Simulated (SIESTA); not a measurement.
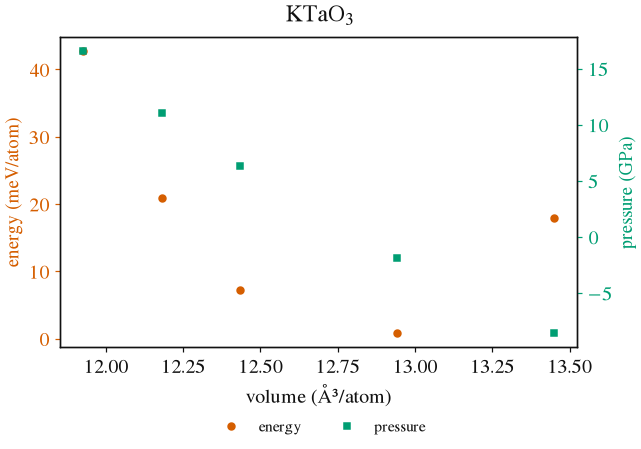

The figure shows the energy and pressure against volume for KTaO₃, space group Pm-3m (No. 221).

Cell as given: a = 3.988 Å, b = 3.988 Å, c = 3.988 Å, α = 90.00°, β = 90.00°, γ = 90.00°; 5 atoms.

Calculation (SIESTA 5.4.2): DFT in numerical atomic orbitals with pseudopotentials, no spin polarisation; energies at scaled volumes of the given cell, shape and fractions fixed, counted from the fit's minimum, third-order Birch-Murnaghan fit. Level: PBEsol.

```
         setting                                                                     value
          k mesh                                                                     7×7×7
     occupations                                                               Fermi–Dirac
  smearing width                                                                   0.05 eV
      potentials  PseudoDojo 0.4 standard, converted to PSML, two zetas on semicore shells
program settings                                             basis DZP, mesh cutoff 800 Ry
```

The points at volume 12.69 Å³/atom and 13.20 Å³/atom are left out of the plot. What values does the calculation give there?

| volume (Å³/atom) | energy (meV/atom) | pressure (GPa) |
| --- | --- | --- |
| 12.69 | 0.77 | 1.94 |
| 13.20 | 6.71 | −5.50 |

Limits of the calculation: mulliken charges mean little with such far-reaching orbitals; short basis over semicore shells.

Time and hardware: the PBEsol equation of state behind this (5 atoms in its input) took 34 min of wall time on one thread of AMD EPYC 7R43 (Zen 3). The host was shared with other jobs.
